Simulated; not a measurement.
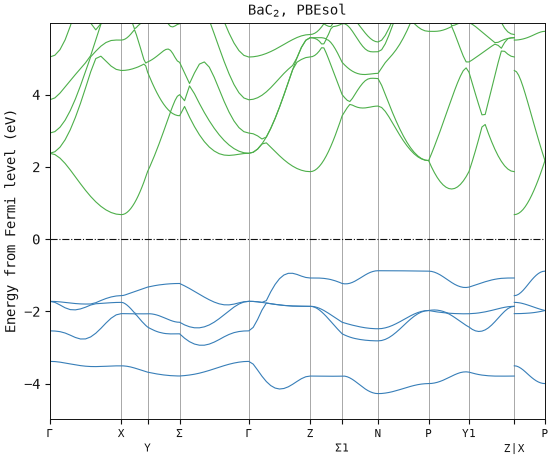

Band structure of BaC2, space group I4/mmm, 3 atoms in the primitive cell (a = 4.407 Å, c = 7.269 Å (tetragonal axes)). Computed with an electronic-structure code: PBEsol, built-in PAW, no spin polarisation, no spin-orbit coupling, 9×9×9 k mesh, 420 eV cutoff. Energies are counted from the Fermi level.

The bands leave a gap. The gap along this path is 1.55 eV and indirect, from the valence-band top at N to the conduction-band bottom at X; the smallest direct gap is 2.24 eV, between X and P. At P the top valence band lies only 0.01 eV lower. The top valence level at N is a single band, not degenerate (spin aside). The top valence band spans 0.9 eV and the lowest conduction band 3.0 eV. The direct gaps are 2.24 eV at X, 4.64 eV at Σ1 and 4.10 eV at Γ.

Spin-orbit coupling is left out, which matters for Ba. The PAW data sets were made with another functional. LDA, GGA and most meta-GGA functionals understate gaps. The cell comes from a database of computed structures, and whether it is the stable form of this composition wasn't checked. In reduced coordinates of the cell that was run, X is (0, 0, 0.5), Y is (−0.184, 0.184, 0.5), Σ is (−0.342, 0.342, 0.342), Z is (0.5, 0.5, −0.5), Σ1 is (0.342, 0.658, −0.342), N is (0, 0.5, 0), P is (0.25, 0.25, 0.25) and Y1 is (0.5, 0.5, −0.184).

A run of the PBEsol band structure behind this (3 atoms in its input) took 13 s of wall time on one thread of Intel Xeon at 2.3 GHz, with a peak memory of 0.44 GiB. Command: `dft run input.yaml --threads 1 --pin off --max-ram 3584MiB --backend cpu --events-out ev --progress --plain --runs-dir out`. The host was shared, so the time is rough. The program was a development build.
